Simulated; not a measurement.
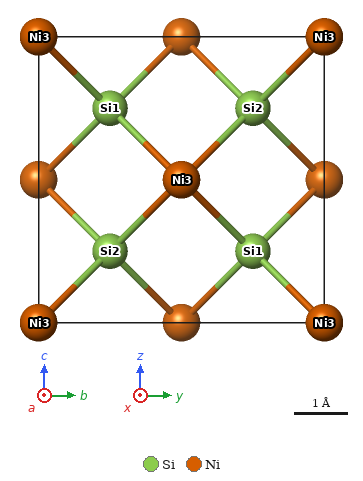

A crystal of Si$_{2}$Ni (Fm-3m): the cell is strained in shear in the yz plane, with the atoms kept at their fractional coordinates. x, y and z are the Cartesian axes of the input. The picture shows the reference cell. Style: ball-and-stick. Shown: the conventional cell (4 times the calculation's cell), along the a axis. Lengths and directions refer to the drawn axes.

Theory: DFT PBE, scalar-relativistic, plane waves, PAW. Set-up: plane-wave cutoff 420 eV; k-point mesh 16 × 16 × 16; occupations gaussian; smearing width 0.15 eV; no spin polarisation. Energies (free energies at the smearing named) are counted from the relaxed crystal.

Input file:
```yaml
crystal:
  lattice:
    - [0.0, 2.7234129004, 2.7234129004]
    - [2.7234129004, 0.0, 2.7234129004]
    - [2.7234129004, 2.7234129004, 0.0]
  atoms:
    - { symbol: Si, position: [0.25, 0.25, 0.25] }
    - { symbol: Si, position: [0.75, 0.75, 0.75] }
    - { symbol: Ni, position: [0.0, 0.0, 0.0] }
basis:
  ecutwfc: 420
kpoints:
  mp_grid: { grid: [16, 16, 16] }
hamiltonian:
  xc: pbe
scf:
  occupations: { method: gaussian, width: 0.15 }
output:
  forces: true
  stress: true
  eigenvalues: true
  write_density: true
  write_potential: true
  elf: true
  volumetric_format: npy
```

Launched with:
```bash
dft run input.yaml --threads 1 --pin off --max-ram 2560MiB --backend cpu --events-out ev --progress --plain --runs-dir out
```

Q: Give the energy at each point (the strain: −0.1500, −0.1125, −0.0750, −0.0375, 0.0000, 0.0187, 0.0375, 0.0562, 0.0750, 0.0937, 0.1125, 0.1312, 0.1500).

A:
| engineering shear strain | E − E(ref) (meV/atom) |
| --- | --- |
| −0.1500 | 103.3 |
| −0.1125 | 58.3 |
| −0.0750 | 26.0 |
| −0.0375 | 6.5 |
| 0.0000 | 0.0 |
| 0.0187 | 1.6 |
| 0.0375 | 6.5 |
| 0.0562 | 14.6 |
| 0.0750 | 26.0 |
| 0.0937 | 40.5 |
| 0.1125 | 58.3 |
| 0.1312 | 79.2 |
| 0.1500 | 103.3 |

Points that are alike by symmetry were computed once.

The lowest computed point lies at the strain 0.00 (0.0 meV/atom). At the ends of the scan the energy is 103.3 meV/atom (−0.15) and 103.3 meV/atom (0.15). The distortion takes the space group from Fm-3m to Immm. At the strain −0.15 the cell of the drawing goes b 5.447 → 5.462 Å, c 5.447 → 5.462 Å, α 90.0° → 98.6°.

Run times: 9 of the runs behind this (PBE single point; inputs of 3 atoms) needed 4.7 to 18 s of wall time each (median 15 s), on one thread of Intel Xeon Platinum 8488C (Sapphire Rapids). The hosts were shared with other jobs. The program was a development build.
